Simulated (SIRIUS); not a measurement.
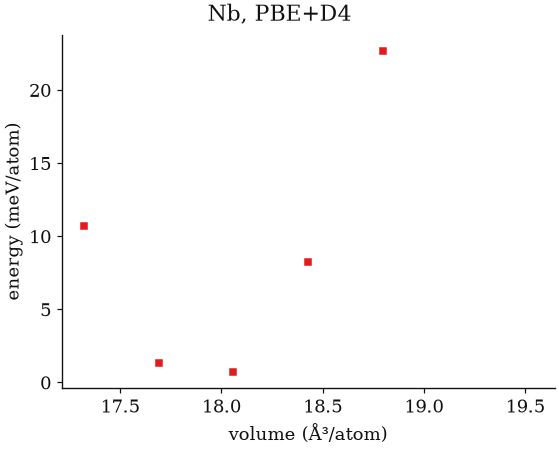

Plotted: energy against volume for Nb, space group Im-3m (No. 229).

Cell as given: a = 2.882 Å, b = 2.882 Å, c = 2.882 Å, α = 109.47°, β = 109.47°, γ = 109.47°; 1 atom.

Method: all-electron LAPW DFT, no spin polarisation; energies at scaled volumes of the given cell, shape and fractions fixed, counted from the fit's minimum, third-order Birch-Murnaghan fit (SIRIUS 7.12.0). Level: PBE with D4.

| setting | value |
| --- | --- |
| k mesh | 11×11×11 |
| occupations | Fermi–Dirac |
| smearing width | 0.05 eV |
| potentials | all electron FP LAPW |
| program settings | basis apw+lo standard, gk cutoff 3.46 1/bohr, pw cutoff 20 1/bohr |

The points at volume 19.17 Å³/atom and 19.53 Å³/atom are left out of the plot. What values does the calculation give there?

```tsv
volume (Å³/atom)	energy (meV/atom)
19.17	44.16
19.53	71.61
```

Timing: the PBE+D4 equation of state behind this took 2.1 min of wall time on one thread of Arm Neoverse V2. The host was shared with other jobs, which can slow a run.
